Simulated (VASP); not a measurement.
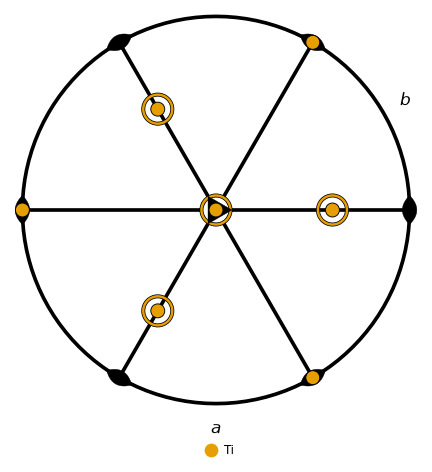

Crystal: Ti₂Sn, an entry of the Crystallography Open Database, as set up for an electronic-structure calculation. Directions from one tin atom at (2/3, 1/3, 3/4) to its bonded neighbours, in stereographic projection down c (filled: above the plane of the page or in it, open: below). All values are computed from the atomic coordinates in the standard setting (tolerance 0.002 Å).

Neighbours are counted up to 3.17 Å for Ti. The symmetry elements of the site are drawn in: heavy lines are mirror planes (a heavy rim: a mirror in the plane of the page); lens, triangle, square and hexagon are 2-, 3-, 4- and 6-fold axes, a lens in an open square is −4, a triangle in an open hexagon −6; thin dashed diameters join the ends of axes that lie in the page; a small open circle marks inversion.

```
Sn Ti
1.0
     4.65300    0.00000    0.00000
    -2.32650    4.02962    0.00000
     0.00000    0.00000    5.70000
Sn Ti
2 4
Direct
  0.66667 0.33333 0.75000
  0.33333 0.66667 0.25000
  0.00000 0.00000 0.50000
  0.00000 0.00000 0.00000
  0.66667 0.33333 0.25000
  0.33333 0.66667 0.75000
```

How many neighbours are there, and at what angles?

Answer. 11: 3 Ti at 2.69 Å, 2 Ti at 2.85 Å, 6 Ti at 3.04 Å. Angles between bonds: 56° (3×), 62° (6×), 64° (12×), 90° (6×), 100° (6×), 118° (6×), 120° (3×), 128° (6×), 152° (6×), 180° (1×).

What is the site's symmetry in the crystal?

Answer. Point group -6m2 (D3h), order 12: one −6 axis, three twofold axes, four mirror planes. In No. 194, P6_3/mmc this is Wyckoff position 2c.

Time and hardware: the PBE single point behind this (6 atoms in its input) took 2.5 min on one MPI rank of AMD EPYC 7R13 (Zen 3). Launch command: `mpirun -np 1 vasp_std > vasp.out`. The host was shared, so the time is rough.
